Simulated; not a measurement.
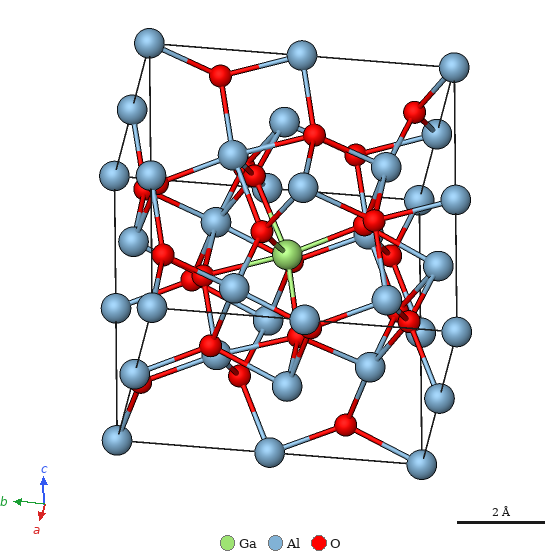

The image is a ball-and-stick drawing of a crystal, viewed from a general direction. The wireframe shows the supercell. The host is Al$_{2}$O$_{3}$, in a cell of 40 sites, and the cell is neutral.

Spot the defect.

Answer. Gallium on an aluminium site (a substitutional impurity). It is bonded to six O in a distorted octahedral arrangement at about 1.9 to 2.1 Å.

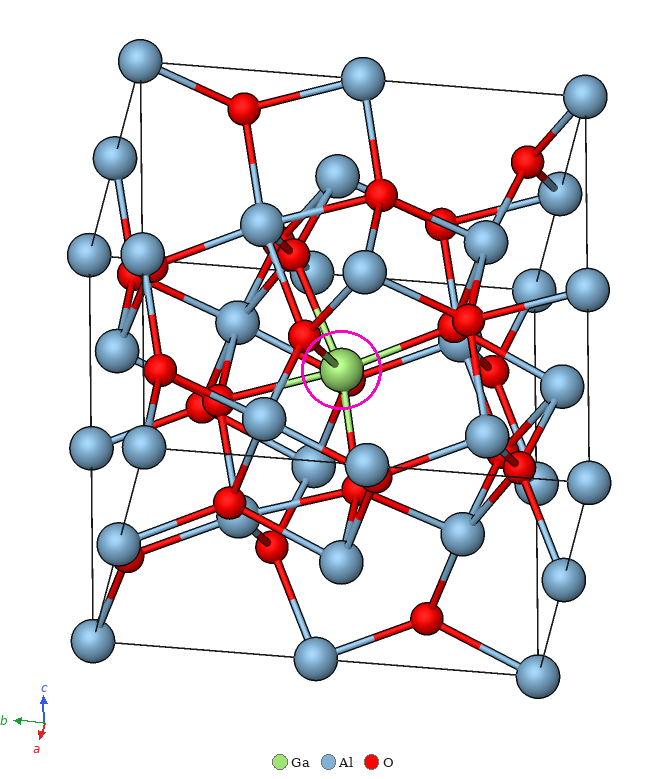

The same cell with a ring at the defect's site.

The atoms were relaxed in the host's cell with DFT PBE, scalar-relativistic, plane waves, PAW.

The PBE relaxation behind this (40 atoms in its input) took 15 s of wall time on 8 threads of Arm Neoverse V1, with a peak memory of 0.82 GiB. The machine was shared with other jobs. The program was a development build.
